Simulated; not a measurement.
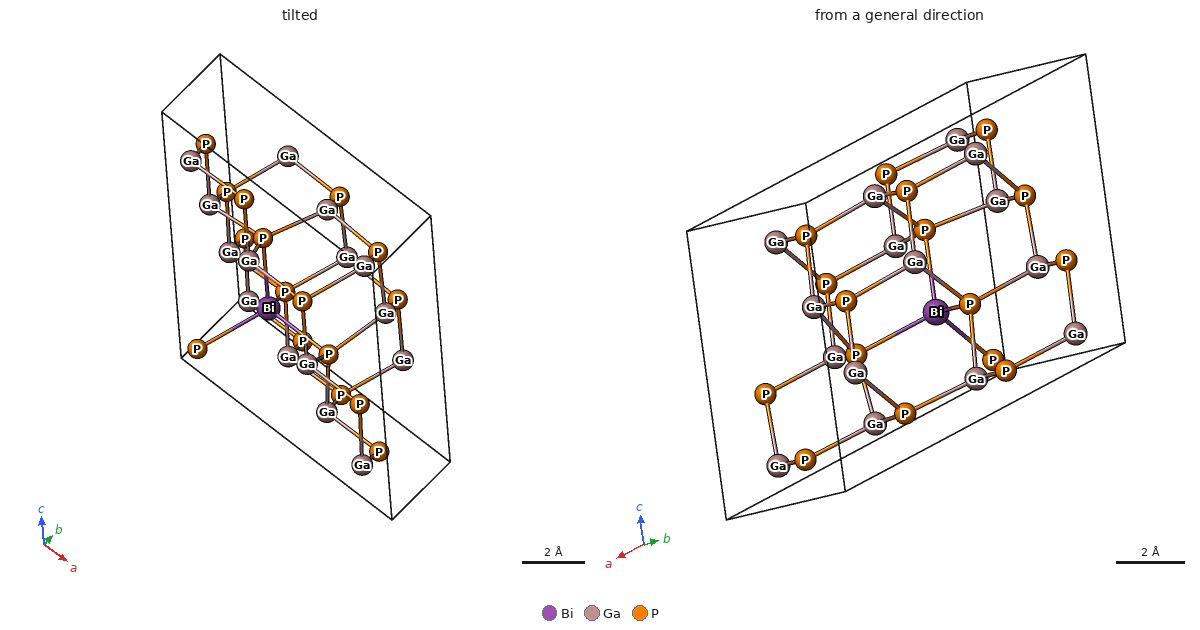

We look at a ball-and-stick model of the crystal slightly off an axis and from a general direction. Lines trace the edges of the supercell. The host is GaP, in a cell of 32 sites, and the cell is neutral.

What defect is present?

Bismuth on a gallium site (a substitutional impurity). It is bonded to four P in a tetrahedral arrangement at about 2.7 Å.

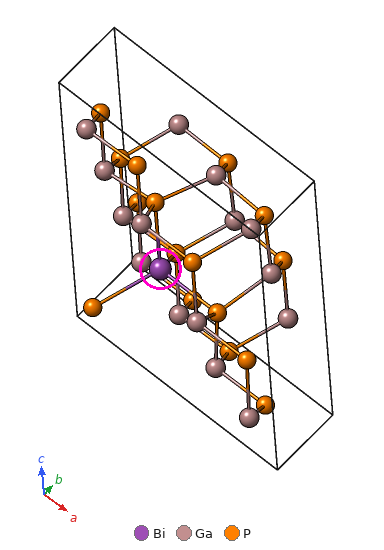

The same cell with a ring at the defect's site.

The atoms were relaxed in the host's cell with DFT PBEsol, scalar-relativistic, plane waves, PAW.

Time and hardware: the PBEsol relaxation behind this (32 atoms in its input) took 24 s of wall time on 8 threads of Arm Neoverse V2, with a peak memory of 1.5 GiB. The machine was shared with other jobs. The program was a development build.
